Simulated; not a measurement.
**ThPt$_{2}$B$_{2}$C: density-of-states calculation (part 2 of 2)**

Continued. System: ThPt$_{2}$B$_{2}$C (I4/mmm, 6 atoms in the cell). Method: DFT HSE06 form with exact-exchange fraction 0.5, scalar-relativistic, plane waves, PAW, no spin polarisation; cutoff 420 eV, 6×6×6 k-mesh, Gaussian smearing of 0.05 eV. The structure derives from a Materials Project entry.

Geometry of the input (Å; fractional positions):
```
-1.9192  1.9192  5.4703
1.9192  -1.9192  5.4703
1.9192  1.9192  -5.4703
B  0.6364  0.6364  0.0000
B  0.3636  0.3636  0.0000
C  0.5000  0.5000  0.0000
Pt 0.2500  0.7500  0.5000
Pt 0.7500  0.2500  0.5000
Th 0.0000  0.0000  0.0000
```

## Log, continued
```
SCF iter   1: F=—  HF=-38861.275956 eV  |F-HF|=—  |Δ(HF+E_count)|=         —  Δρ=2.69e-4  dr2=4.49e-5  ethr=7.22e-6  ⟨swp⟩=5.1  Hψ=3460  notcnv=0
preconditioner: auto → none  [insulator: Δε(μ)=0.090 eV  Ē_g=14.048 eV  σ=0.050 eV  W_gap=0.68  n_scr=24 (ndim 8)  ℏωp=26.2 eV  f_vac=0.000  D(μ)=0.80/eV (n_scr^D=2)]
SCF iter   2: F=—  HF=-38861.275964 eV  |F-HF|=—  |Δ(HF+E_count)|=   7.77e-6  Δρ=1.43e-4  dr2=7.46e-6  ethr=7.03e-8  ⟨swp⟩=4.0  Hψ=2904  notcnv=0  defer=1
SCF iter   3: F=—  HF=-38861.275964 eV  |F-HF|=—  |Δ(HF+E_count)|=   4.13e-8  Δρ=6.38e-5  dr2=1.84e-6  ethr=1.13e-8  ⟨swp⟩=4.2  Hψ=2738  notcnv=0  defer=4
SCF iter   4: F=—  HF=-38861.275964 eV  |F-HF|=—  |Δ(HF+E_count)|=   3.27e-7  Δρ=2.93e-5  dr2=1.53e-6  ethr=3.08e-9  ⟨swp⟩=4.1  Hψ=3174  notcnv=0  defer=3
SCF iter   5: F=—  HF=-38861.275963 eV  |F-HF|=—  |Δ(HF+E_count)|=   4.05e-7  Δρ=8.13e-6  dr2=1.03e-7  ethr=2.40e-9  ⟨swp⟩=3.8  Hψ=2392  notcnv=0  defer=5
SCF iter   6: F=—  HF=-38861.275963 eV  |F-HF|=—  |Δ(HF+E_count)|=   3.47e-8  Δρ=2.62e-6  dr2=9.02e-9  ethr=1.61e-10  ⟨swp⟩=4.6  Hψ=3253  notcnv=0  defer=7
SCF iter   7: F=—  HF=-38861.275963 eV  |F-HF|=—  |Δ(HF+E_count)|=   2.60e-9  Δρ=9.06e-7  dr2=6.94e-10  ethr=1.38e-11  ⟨swp⟩=5.0  Hψ=3318  notcnv=0  defer=10
SCF iter   8: F=-38861.275963 eV  HF=-38861.275963 eV  |F-HF|=2.91e-11  |Δ(HF+E_count)|=  2.11e-10  Δρ=3.19e-7  dr2=5.14e-11  ethr=1.58e-12 (applied; sched 1.00e-12)  ⟨swp⟩=2.9  Hψ=2229  notcnv=0
SCF 3 converged in 8 iterations: F = -38861.275963 eV  dr2 = 5.14e-11
  Residual-converged pass: ⟨swp⟩=3.0  Hψ=3045  notcnv=0  max |occ|·‖R‖ = 2.5e-7 eV (tolerance 2.7e-7 eV)  dr2=4.99e-11  dr2_onsite=1.56e-11  max |Δocc| = 1.4e-13
hybrid outer 2: dexx = +3.029e-5 eV, tail = 1.54e-6 eV, Δε = 1.06e-2 eV (about 4.97e-4 eV left of the loop's levels), ΔF = 1.22e-3 eV/Å (tail 7.71e-4)
Exchange kernel: α = 0.5000, screened, ω = 0.2079 Å⁻¹, Wigner–Seitz truncation, v(0) = 1046.7427 eV·Å³, q-mesh 6×6×6, nearest image of the exchange supercell L = 23.03 Å, pair-density grid 25×25×40, without the augmentation charges, whose exchange is taken in its separable form by FFT convolution over the k-point mesh (the finest that the files' search goes to), smooth part of the exact exchange by density-matrix convolution
Frozen-core exchange: fock
SCF iter   1: F=—  HF=-38861.275970 eV  |F-HF|=—  |Δ(HF+E_count)|=         —  Δρ=2.65e-5  dr2=1.35e-7  ethr=1.33e-8  ⟨swp⟩=6.7  Hψ=3246  notcnv=0
preconditioner: auto → none  [insulator: Δε(μ)=0.090 eV  Ē_g=14.050 eV  σ=0.050 eV  W_gap=0.68  n_scr=24 (ndim 8)  ℏωp=26.2 eV  f_vac=0.000  D(μ)=0.80/eV (n_scr^D=2)]
SCF iter   2: F=—  HF=-38861.275970 eV  |F-HF|=—  |Δ(HF+E_count)|=   6.32e-8  Δρ=1.57e-5  dr2=4.51e-8  ethr=1.98e-10  ⟨swp⟩=4.2  Hψ=2885  notcnv=0  defer=8
SCF iter   3: F=—  HF=-38861.275970 eV  |F-HF|=—  |Δ(HF+E_count)|=   1.71e-9  Δρ=4.97e-6  dr2=4.99e-8  ethr=7.21e-11  ⟨swp⟩=4.3  Hψ=3016  notcnv=0  defer=8
SCF iter   4: F=—  HF=-38861.275970 eV  |F-HF|=—  |Δ(HF+E_count)|=   1.40e-8  Δρ=1.33e-6  dr2=1.63e-9  ethr=7.21e-11  ⟨swp⟩=3.8  Hψ=2440  notcnv=0  defer=8
SCF iter   5: F=-38861.275970 eV  HF=-38861.275970 eV  |F-HF|=2.91e-11  |Δ(HF+E_count)|=  1.38e-10  Δρ=3.80e-7  dr2=4.00e-11  ethr=2.39e-12  ⟨swp⟩=4.2  Hψ=2902  notcnv=0  defer=9
SCF 4 converged in 5 iterations: F = -38861.275970 eV  dr2 = 4.00e-11
  Residual-converged pass: ⟨swp⟩=3.2  Hψ=2918  notcnv=0  max |occ|·‖R‖ = 2.7e-7 eV (tolerance 2.7e-7 eV)  dr2=4.11e-11  dr2_onsite=5.11e-12  max |Δocc| = 2.2e-13
```

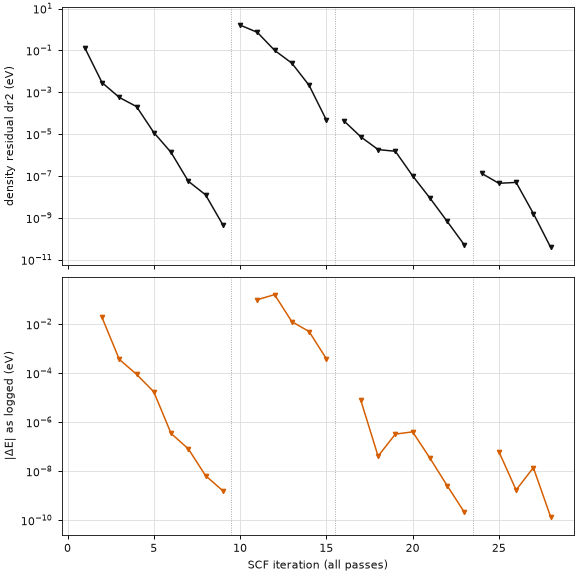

Fig. 1: Convergence of the self-consistent field: density residual dr2 and size of the energy change against the SCF iteration. The run starts with a semilocal functional; after that each stretch between dotted lines is one SCF of the hybrid functional between two exact rebuilds of the exchange operator by the outer loop. Early passes are stopped at a loose threshold. The passes take 9, 6, 8 and 5 iterations.

```
hybrid outer 3: dexx = +1.958e-7 eV, tail = 6.39e-9 eV, Δε = 1.39e-3 eV (about 8.92e-5 eV left of the loop's levels), ΔF = 3.81e-4 eV/Å (tail 2.54e-4)
hybrid SCF converged: 3 outer / 19 inner (+9 warm-up), last move |dexx| = 1.96e-7 eV, tail = 6.39e-9 eV
Stability not checked: this state was not tested for a lower state beside it, because the functional holds exact exchange (a hybrid, or Hartree-Fock), whose exchange loop this test does not read (fock_operator; see scf.lower_state_search)
Free energy (F): -38861.275970 eV
Frozen-core exchange: fock
Harris-Foulkes:  -38861.275970 eV  (|F-HF|=2.91e-11)
Internal energy: -38861.274966 eV  (E = F + TS)
E sigma→0 (E₀):  -38861.275468 eV
Entropy (-TS):   -0.001005 eV (-0.167 meV/atom)
Fermi energy:    17.862677 eV
--- Per-component energies (eV) ---
  E_band       = -560.353537
  E_kinetic    = 1685.450298
  E_local      = -5005.879232  (includes V_loc(G=0)·N_el)
  E_nonlocal   = 600.615394
  E_hartree    = 1972.395286
  E_xc         = -609.843297
  E_vxc        = -545.462017  (∫ρ·V_xc dr)
  E_exx        = -340.088339  (= α·E_x^exact, valence–valence)
  E_paw        = -31300.316808  (= ΣΔE_a)
  E_vpaw       = -559.692640  (= ΣTr[D̂ρ^β])
  E_aug_tail   = 0.000368  (compensation charges beyond the density's cutoff)
  E_ewald      = -5854.888514
  E_core_change = -8.720121  (= ΣΔE_core)
  E_smearing   = -0.001005  (= −TS)
  E_closure    = -0.000001  (closes the sum)
  Σ components = -38861.275970   (vs F -38861.275970, Δ=0.00e0)
--- Forces (eV/Å), atoms counted from 1 ---
  atom   1  B      0.00000000    -0.00000000    -0.26540811
  atom   2  B     -0.00000000    -0.00000000     0.26540811
  atom   3  C     -0.00000000    -0.00000000     0.00000000
  atom   4  Pt    -0.00000000     0.00000000    -0.00000000
  atom   5  Pt     0.00000000     0.00000000     0.00000000
  atom   6  Th    -0.00000000     0.00000000     0.00000000
  max |Σ_I F_I| component: 5.55e-17 eV/Å
--- Stress (GPa, compression-positive) ---
       -9.075807      -0.000000       0.000000
       -0.000000      -9.075807       0.000000
        0.000000      -0.000000      -7.296247
  P = ⅓ Tr σ = -8.4826 GPa (-84.826 kbar)
--- Band table (eV; the first three rows and the last of 30) ---
  k-point 0: bands = ["-90.2678", "-90.2253", "-42.1269", "-42.1269", "-41.8151", "-41.7444", "-41.7178", "-41.7178", "-27.5592", "-3.3160", "-2.9897", "-2.9897", "0.4664", "5.4461", "5.7625", "8.6568", "9.6128", "9.8300", "9.8300", "11.5145", "13.0990", "13.1028", "13.1028", "14.6891", "14.6891", "14.8219", "16.0465", "16.0465", "16.3548", "17.1677", "18.3304", "21.3963", "22.1667", "22.3006", "22.4262", "22.7981", "22.8265", "23.2109", "23.2109", "24.1632", "24.1632", "25.4238", "25.4238", "26.8723"]
  k-point 1: bands = ["-90.2626", "-90.2307", "-42.1366", "-42.0165", "-41.8302", "-41.8061", "-41.7534", "-41.7099", "-27.5358", "-3.5704", "-3.2348", "-3.2151", "1.4957", "5.8370", "6.2004", "8.9278", "9.0463", "10.2638", "10.3747", "11.4711", "11.9578", "12.2492", "13.3075", "13.5837", "13.8967", "14.1798", "14.5084", "16.2018", "17.3731", "18.2283", "18.7194", "21.9936", "22.5695", "22.6332", "22.6707", "22.7904", "22.9533", "22.9686", "23.6428", "23.7667", "24.2626", "25.1194", "25.2282", "26.2066"]
  k-point 2: bands = ["-90.2519", "-90.2413", "-42.1554", "-42.0534", "-41.7966", "-41.7878", "-41.7711", "-41.6941", "-27.4894", "-3.9480", "-3.6384", "-3.0891", "1.5865", "5.8999", "7.7440", "8.9071", "9.7424", "10.1702", "11.0781", "11.2615", "11.5208", "11.8257", "11.9856", "13.2061", "14.0133", "14.2966", "14.4924", "15.1505", "15.9985", "18.9296", "20.6361", "21.4837", "21.6890", "22.3524", "22.8672", "23.1066", "23.1593", "23.5108", "23.6722", "24.5227", "24.6575", "24.7904", "24.8982", "25.6706"]
  k-point 29: bands = ["-90.2678", "-90.2253", "-42.1276", "-42.1276", "-41.8150", "-41.7449", "-41.7178", "-41.7178", "-27.5567", "-3.4870", "-2.9750", "-2.9750", "0.7140", "4.6863", "7.0820", "8.1886", "9.6156", "9.7139", "9.7139", "12.1648", "12.1648", "12.4633", "13.1558", "13.8128", "14.8225", "14.8417", "14.8417", "18.3052", "18.3316", "19.1991", "19.1991", "21.0510", "21.5355", "21.6967", "21.6967", "22.1087", "22.7399", "22.9473", "23.7944", "23.7944", "24.4077", "24.4077", "24.7972", "24.8444"]
--- Löwdin populations: 6 sites ---
  site symbol       q [e]
     0      B      3.5111
     1      B      3.5111
     2      C      4.4876
     3     Pt     17.4354
     4     Pt     17.4354
     5     Th     11.2573
  spilling = 0.006242 (of n_electrons = 58.000000)
--- Occupation matrices: 1 shell (Löwdin-built; ε = 2.00e-2, provisional) ---
  Th5 f_5F: site group D4h (4/mmm)
  Th5 f_5F -      Tr n = 0.2138  λ = 0.017 0.020 0.020 0.020 0.027 0.055 0.055  [5× z3 0.20 Eu(0.40) | 2× xz2 0.35 Eu(1.00)]
  Tr n, λ and their labels are of the run-group-symmetrised matrices; stabiliser: 32 of 32 elements of G0×{1,Θ} (closed), max defect 2.0e-16 at τ = 4.2e-3
```

## File populations.tsv
```
# site	symbol	l	j	q
# orbitals = lowdin
# n_electrons = 58.000000
# spilling = 0.006242
# projection_atom_Th: [Xe 4f14 5d10] 5f0 6s2 6p6 6d2 7s2
0	B	0_2S	-	0.931993
0	B	1_2P	-	2.579149
1	B	0_2S	-	0.931993
1	B	1_2P	-	2.579149
2	C	0_2S	-	1.026242
2	C	1_2P	-	3.461340
3	Pt	0_5S	-	1.960550
3	Pt	0_6S	-	0.655628
3	Pt	1_5P	-	5.986466
3	Pt	2_5D	-	8.832751
4	Pt	0_5S	-	1.960550
4	Pt	0_6S	-	0.655628
4	Pt	1_5P	-	5.986466
4	Pt	2_5D	-	8.832751
5	Th	0_6S	-	1.937142
5	Th	0_7S	-	0.439345
5	Th	1_6P	-	5.970688
5	Th	2_6D	-	2.482454
5	Th	3_5F	-	0.427696
```

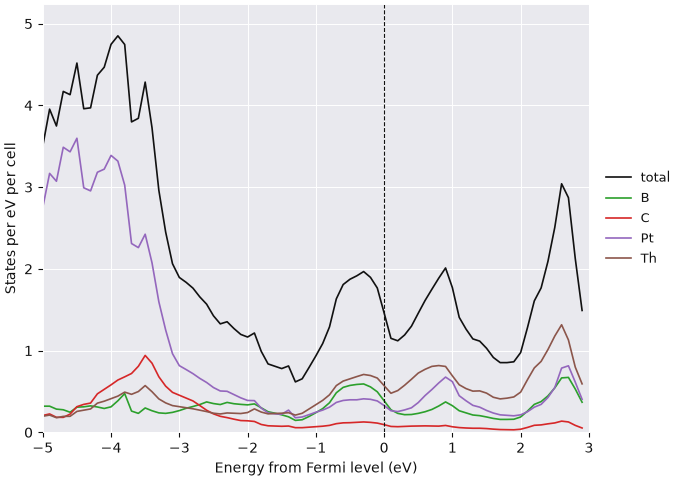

Fig. 2: Density of states (projected on Löwdin-orthogonalised atomic shells), with energies from the Fermi level. There are states at the Fermi level: a metal at this level of theory.

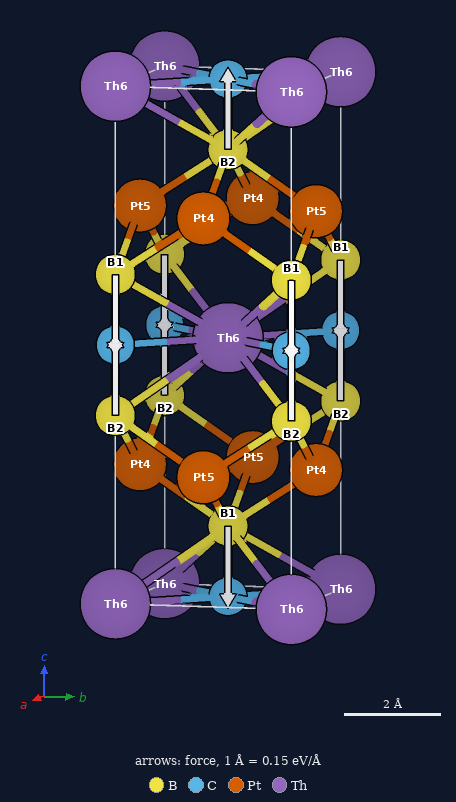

Fig. 3: Forces on the atoms as white arrows (ball-and-stick view of the cell 2 times as large as that of the calculation, set on its symmetry axes, seen slightly off an axis; atoms are numbered from 1 in the order of the input). The largest act on B1, B2 (0.27 eV/Å). The geometry is not a stationary point of this energy.

Timing: the run behind this (6 atoms in its input) took 43 s of wall time on 8 threads of Arm Neoverse V1, with a peak memory of 4.6 GiB. The command was `dft run input.yaml --threads 8 --pin off --max-ram 12288MiB --backend cpu --events-out ev --progress --plain --runs-dir out`. The host was shared, so the time is rough. The program was a development build.
